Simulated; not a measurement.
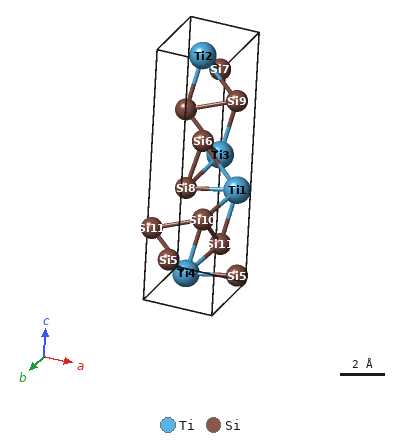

Figure 1. The structure as given in the input (ball-and-stick view of the cell of the calculation, seen at an oblique angle; atoms are numbered from 1 in the order of the input). An atom can appear more than once, as a periodic image.

**TiSi2: a failed or faulty run and its cure**

System: TiSi2 (12 atoms in the cell).
Method of the first run: DFT, PBEsol, plane waves, PAW.

The structure derives from a Materials Project entry. Text and figures count atoms from 1; the logs count them from 0 in places.

### Input file, the first run
```yaml
crystal:
  lattice:
    - [-3.5170496078, 0.0, 0.0]
    - [0.0, 0.0, -3.5556151851]
    - [-0.7034099216, -13.3482478248, 0.0]
  atoms:
    - { symbol: Ti, position: [-0.0795034517, 0.25, 0.3975172586] }
    - { symbol: Ti, position: [0.3204965483, 0.25, 0.8975172586] }
    - { symbol: Ti, position: [0.8795034517, 0.75, 0.6024827414] }
    - { symbol: Ti, position: [0.4795034517, 0.75, 0.1024827414] }
    - { symbol: Si, position: [-0.0119972641, 0.25, 0.0599863203] }
    - { symbol: Si, position: [0.3880027359, 0.25, 0.5599863203] }
    - { symbol: Si, position: [-0.1880027359, 0.75, 0.9400136797] }
    - { symbol: Si, position: [0.4119972641, 0.75, 0.4400136797] }
    - { symbol: Si, position: [0.8500560394, 0.25, 0.7497198032] }
    - { symbol: Si, position: [0.4500560394, 0.25, 0.2497198032] }
    - { symbol: Si, position: [0.9499439606, 0.75, 0.2502801968] }
    - { symbol: Si, position: [0.3499439606, 0.75, 0.7502801968] }
basis:
  ecutwfc: 420
kpoints:
  mp_grid: { grid: [13, 13, 4] }
hamiltonian:
  xc: pbesol
scf:
  occupations: { method: gaussian, width: 0.15 }
  mixing: { algorithm: broyden, beta: 1.5, ndim: 1, preconditioner: none }
  max_iter: 100
output:
  forces: true
  eigenvalues: true
  stress: true
```

Launched with:
```bash
dft run input.yaml --threads 2 --pin off --max-ram 5120MiB --backend cpu --events-out ev --progress --plain --runs-dir out
```

Hardware: 2 threads of Arm Neoverse V2, 24 GiB of memory available, shared host.

### Output (the first run)
```
Error: invalid value for `scf.mixing.beta`: must be finite and in (0, 1]; got 1.5
```

> What went wrong, and how is the input to be mended?

This input holds a deliberate fault: mixing far too strong (`scf.mixing`). Undamped mixing lets the charge slosh. The program refused the input: “invalid value for `scf.mixing.beta`: must be finite and in (0, 1]; got 1.5”

A run of the same system that converges differs from this input as follows (lines with − go, lines with + come):
```diff
-  mixing: { algorithm: broyden, beta: 1.5, ndim: 1, preconditioner: none }
-  max_iter: 100
```

### Output, shortened to warnings, some set-up lines, iterations and results (the second run)
```
Basis set: ecut = 420 eV, 3275 PW (Γ), exchange–correlation on 48×48×180 points (8 copies of the dense FFT grid, shifted against one another)
Symmetry: 4 space group operations
k-points: 189 of 676
Initial density: superposition of atomic densities (neutral atoms: chi_scale 0, normalization atom), corrected by the library's trained network
[...]
SCF iter   1: F=—  HF=-14874.734593 eV  |F-HF|=—  |Δ(HF+E_count)|=         —  Δρ=6.67e-3  dr2=4.12e-1  ethr=1.77e-3  ⟨swp⟩=7.2  Hψ=43992  notcnv=0
SCF iter   2: F=—  HF=-14874.715487 eV  |F-HF|=—  |Δ(HF+E_count)|=   1.91e-2  Δρ=3.55e-3  dr2=1.51e-1  ethr=5.15e-4  ⟨swp⟩=1.0  Hψ=11340  notcnv=0  defer=2
SCF iter   3: F=—  HF=-14874.705862 eV  |F-HF|=—  |Δ(HF+E_count)|=   9.62e-3  Δρ=5.50e-4  dr2=4.84e-3  ethr=1.89e-4  ⟨swp⟩=1.3  Hψ=9264  notcnv=0  defer=2
SCF iter   4: F=—  HF=-14874.705520 eV  |F-HF|=—  |Δ(HF+E_count)|=   3.43e-4  Δρ=2.43e-4  dr2=6.94e-4  ethr=6.05e-6  ⟨swp⟩=1.9  Hψ=9900  notcnv=0  defer=2
SCF iter   5: F=—  HF=-14874.705470 eV  |F-HF|=—  |Δ(HF+E_count)|=   4.98e-5  Δρ=7.87e-5  dr2=3.62e-5  ethr=8.67e-7  ⟨swp⟩=2.0  Hψ=10484  notcnv=0  defer=2
SCF iter   6: F=—  HF=-14874.705526 eV  |F-HF|=—  |Δ(HF+E_count)|=   5.61e-5  Δρ=2.03e-5  dr2=4.75e-6  ethr=4.53e-8  ⟨swp⟩=2.2  Hψ=12933  notcnv=0  defer=3
SCF iter   7: F=-14874.705526 eV  HF=-14874.705526 eV  |F-HF|=6.33e-8  |Δ(HF+E_count)|=   3.11e-7  Δρ=4.37e-6  dr2=7.61e-8  ethr=1.25e-10  ⟨swp⟩=10.4  Hψ=44605  notcnv=0
SCF 1 converged in 7 iterations: F = -14874.705526 eV  dr2 = 7.61e-8
SCF converged after 7 iterations
Free energy (F): -14874.705526 eV
Harris-Foulkes:  -14874.705526 eV  (|F-HF|=6.33e-8)
Internal energy: -14874.667482 eV  (E = F + TS)
E sigma→0 (E₀):  -14874.686504 eV
Entropy (-TS):   -0.038043 eV (-3.170 meV/atom)
Fermi energy:    13.077761 eV
--- Per-component energies (eV) ---
  E_band       = -423.980396
  E_kinetic    = 1447.525472
  E_local      = -4116.659656  (includes V_loc(G=0)·N_el)
  E_nonlocal   = 244.398609
  E_hartree    = 1796.064231
  E_xc         = -843.060603
  E_vxc        = -885.466786  (∫ρ·V_xc dr)
  E_paw        = -8083.776242  (= ΣΔE_a)
  E_vpaw       = -705.914312  (= ΣTr[D̂ρ^β])
  E_aug_tail   = 0.000525  (compensation charges beyond the density's cutoff)
  E_ewald      = -5319.969841
  E_core_change = 0.810023  (= ΣΔE_core)
  E_smearing   = -0.038043  (= −TS)
  E_closure    = -0.000000  (closes the sum)
  Σ components = -14874.705526   (vs F -14874.705526, Δ=0.00e0)
--- Forces (eV/Å), atoms counted from 1 ---
  atom   1  Ti     0.00272968    -0.07079438     0.00000000
  atom   2  Ti    -1.29822596     1.44374140     0.00000000
  atom   3  Ti    -0.00272968     0.07079438     0.00000000
  atom   4  Ti     1.29822596    -1.44374140     0.00000000
  atom   5  Si     1.23064481    -0.59722418     0.00000000
  atom   6  Si    -0.00582945    -0.00764109     0.00000000
  atom   7  Si    -1.23064481     0.59722418     0.00000000
  atom   8  Si     0.00582945     0.00764109     0.00000000
  atom   9  Si     0.04460370    -0.13233126     0.00000000
  atom  10  Si     0.09876161     0.03538759     0.00000000
  atom  11  Si    -0.04460370     0.13233126     0.00000000
  atom  12  Si    -0.09876161    -0.03538759     0.00000000
  max |Σ_I F_I| component: 2.50e-16 eV/Å
--- Stress (GPa, compression-positive) ---
        1.815455      -5.796584       0.000000
       -5.796584       4.250508       0.000000
        0.000000       0.000000      -0.232000
  P = ⅓ Tr σ = 1.9447 GPa (19.447 kbar)
```

### The two runs side by side

| quantity | the first run | the second run |
| --- | --- | --- |
| outcome | refused | converged |
| free energy per atom (eV) | – | −1239.5588 |
| gap on the mesh (eV) | – | 0.00 |
| pressure (GPa) | – | 1.94 |
| volume per atom (Å³) | – | 13.91 |
| largest force (eV/Å) | – | 1.942 |
| SCF iterations | – | 7 |
| irreducible k-points | – | 189 |
| plane waves at Γ | – | 3275 |
